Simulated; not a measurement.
System: CaPd.

Space group Pm-3m. The cell comes from a database of computed structures, not from a measurement.

```
CELL_PARAMETERS angstrom
3.50569 0.00000 0.00000
0.00000 3.50569 0.00000
0.00000 0.00000 3.50569
ATOMIC_POSITIONS crystal
Ca 0.00000 0.00000 0.00000
Pd 0.50000 0.50000 0.50000
```

These are results of DFT PBE, scalar-relativistic, plane waves, PAW, not measurements.

### Predict the deformation density (crystal less neutral atoms): where will charge gather?

Ca–Pd (3.04 Å): Δρ is +0.019 e/Å³ at the midpoint.
Ca–Ca (3.51 Å): Δρ is −0.018 e/Å³ at the midpoint.
Over the whole cell, outside the masked cores, the largest gain, 0.03 e/Å³, lies 1.8 Å from a palladium nucleus, and the largest loss lies at the edge of the masked core of Pd.
In all about 0.23 e an atom is rearranged against the free atoms.

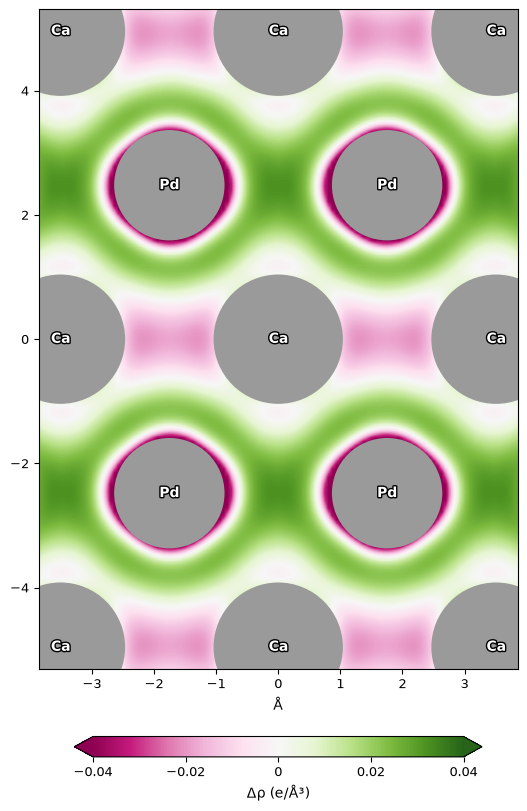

Computed deformation density: a map on the (101̄) plane of the conventional cell, with grey discs over the atomic cores.

Cores are masked to 1.0 Å (Ca) and 0.9 Å (Pd).

In a PAW calculation such maps are meaningful between the atoms, not at the nuclei.

Run time: 13 s on 1 thread of Arm Neoverse N1, on a shared host, peak memory 0.32 GiB.
